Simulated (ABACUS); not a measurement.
## Energy of CdS along an even scaling of the cell

System: CdS (4 atoms in the cell).
Method: Kohn-Sham DFT of a periodic cell, PBEsol, PseudoDojo NC SR 0.4.1 PBEsol standard, no spin polarisation (ABACUS 3.10.1).

The 7 runs differ only in the geometry, by an even scaling of the cell at fixed fractional positions. The structure derives from an entry of the Crystallography Open Database.

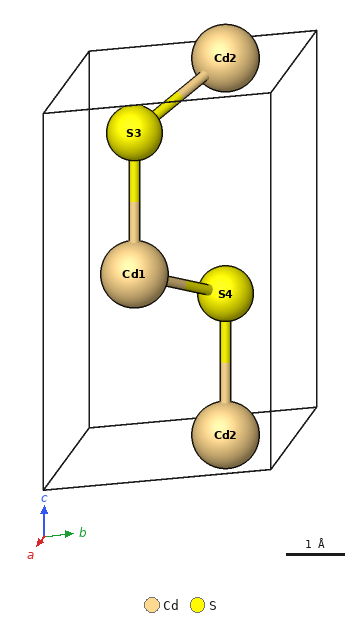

Figure 1. The structure of run 4 (ball-and-stick view of the cell of the calculation, seen slightly off an axis; atoms are numbered from 1 in the order of the input). An atom can appear more than once, as a periodic image.

### Input file of run 4
```
INPUT_PARAMETERS
suffix              CdS
calculation         scf
basis_type          pw
pseudo_dir          ./
symmetry            1
dft_functional      pbesol
ecutwfc             103
pseudo_rcut         7
nspin               1
nbands              32
ks_solver           dav
smearing_method     fd
smearing_sigma      0.00367493
scf_thr             1e-08
scf_nmax            100
mixing_type         broyden
mixing_beta         0.7
cal_force           1
cal_stress          1
kpar                4
```

### File STRU of run 4
```
ATOMIC_SPECIES
Cd 112.4140 Cd.upf
S 32.0600 S.upf

LATTICE_CONSTANT
1.8897261246

LATTICE_VECTORS
4.1500000000 0.0000000000 0.0000000000
-2.0750000000 3.5940054257 0.0000000000
0.0000000000 0.0000000000 6.7370000000

ATOMIC_POSITIONS
Direct

Cd
0.0
2
0.6666666667 0.3333333333 0.5000000000 1 1 1
0.3333333333 0.6666666667 0.0000000000 1 1 1

S
0.0
2
0.6666666667 0.3333333333 0.8750000000 1 1 1
0.3333333333 0.6666666667 0.3750000000 1 1 1
```

### File KPT of run 4
```
K_POINTS
0
Gamma
7 7 4 0 0 0
```

Command:
```bash
OMP_NUM_THREADS=1 mpirun -np 4 abacus > log
```

Run 2 differs from it as follows:
```diff
-4.1500000000 0.0000000000 0.0000000000
--2.0750000000 3.5940054257 0.0000000000
-0.0000000000 0.0000000000 6.7370000000
+4.0939120434 0.0000000000 0.0000000000
+-2.0469560217 3.5454318304 0.0000000000
+0.0000000000 0.0000000000 6.6459482979
```

### Results, with one run withheld

```csv
run,volume per atom (Å³),"free energy per atom, from the lowest run given (meV)",pressure (GPa),gap on the mesh (eV)
1,23.614,10.50,3.14,1.19
2,24.116,?,?,?
3,24.618,0.00,0.27,1.10
4,25.121,1.00,−0.94,1.06
5,25.623,5.58,−2.02,1.01
6,26.126,13.36,−2.98,0.97
7,26.628,23.98,−3.84,0.92
```

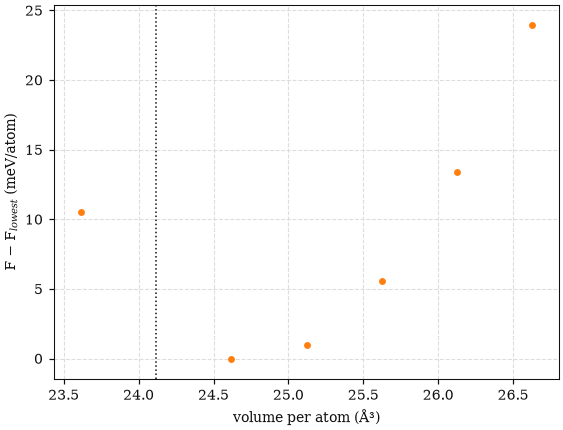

Figure 2. Free energy per atom of the runs given; the dotted line marks run 2.

What should run 2 give?

A cubic polynomial in V^(−2/3) (the Birch–Murnaghan form), fitted to the 6 runs given, misses them by under 0.01 meV per atom. With x = V^(−2/3) − 0.11617 Å⁻², it reads F = 1.8953 − 2468.8 x + 7.5693e+05 x² + 1.9581e+06 x³ (meV per atom). At run 2 it gives 3.01 meV per atom, and the run itself gives 3.01. The slope of the fit gives a pressure −dF/dV of 1.65 GPa there, and the run prints 1.62 GPa. The fit has its minimum at 24.736 Å³ per atom, where V d²F/dV² gives 61.2 GPa. Cell shape and fractional positions are held, so this is the stiffness under even scaling; the relaxed bulk modulus wasn't computed. The gap on the mesh goes, without turning, from 1.19 eV in run 1 to 0.92 eV in run 7; run 2 has 1.15 eV. These are gaps of this functional on this mesh, which can miss the band edges; they aren't the measured gap.

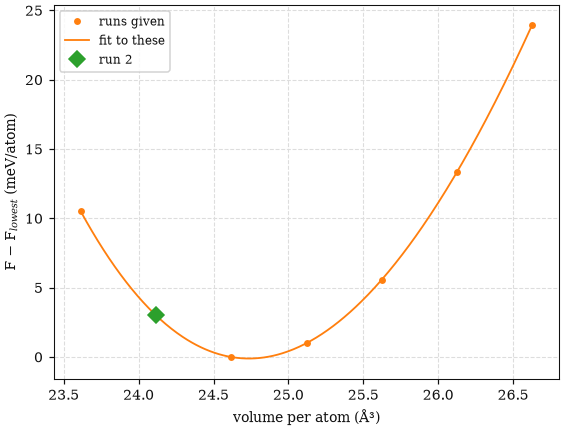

Figure 3. The fit and the withheld run.

### Some lines of the output (run 2)
```
[...]
                             Volume (A^3) = 96.4637
 E_Fermi        0.5480015722         7.4559438942
 E_Fermi        0.5875196887         7.9936154529
 E_Fermi        0.5783794550         7.8692561948
 E_Fermi        0.5781312662         7.8658794123
 E_Fermi        0.5790358062         7.8781863108
 E_Fermi        0.5792804713         7.8815151503
 E_Fermi        0.5792773152         7.8814722090
 E_KS(sigma->0) -745.0833822925      -10137.3794842899
 E_Fermi        0.5792961100         7.8817279252
 final etot is -10137.379484 eV
 EFERMI = 7.8817279252 eV
 TOTAL-PRESSURE: 16.214294 KBAR
 !FINAL_ETOT_IS -10137.3794844115036540 eV
```

Run times: 7 timed runs behind this (PBEsol equation of state; inputs of 4 atoms) needed 32 to 38 s of wall time each (median 38 s), on 4 MPI ranks of Intel Xeon 6975P-C (Granite Rapids). The hosts were shared, so the times are rough.
